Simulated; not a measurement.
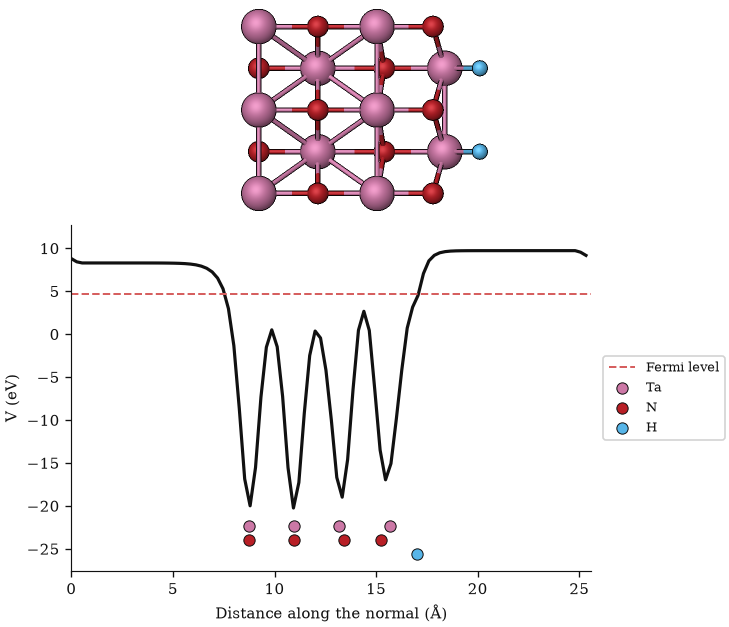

What does the plot show?

Plane-averaged electrostatic potential energy of an electron across the slab; circles at the bottom mark the heights of the atoms (positions after relaxation). The structure is drawn too. System: a (100) slab cut from TaN (Fm-3m), of composition Ta4HN4 (not the bulk's), ended by TaN planes, 9 atoms in the cell. Level of theory: DFT r2SCAN, scalar-relativistic, plane waves, PAW, no spin polarisation, 9×9×1 k mesh, 500 eV cutoff, Gaussian smearing of 0.1 eV.

The work function is 5.08 eV at the right face and 3.64 eV at the left. The vacuum level is 1.43 eV higher at the right than at the left, so the slab carries a dipole along its normal; the ramp in the vacuum, at or near the edge of the plot, is the dipole correction that keeps each side flat. The outermost atoms are 8.2 Å apart, which leaves 17.4 Å of vacuum in a cell 25.6 Å high.

The electron count is odd and the run has no spin polarisation, so a magnetic state may lie lower. Spin-orbit coupling is left out, which matters for Ta.

The r2SCAN relaxation behind this (9 atoms in its input) took 2 min of wall time on 2 threads of AMD EPYC 9R45 (Zen 5), with a peak memory of 1.1 GiB. Launch command: `dft run input.yaml --threads 2 --pin off --max-ram 5120MiB --backend cpu --events-out ev --progress --plain --runs-dir out`. The host was shared with other jobs. The program was a development build.
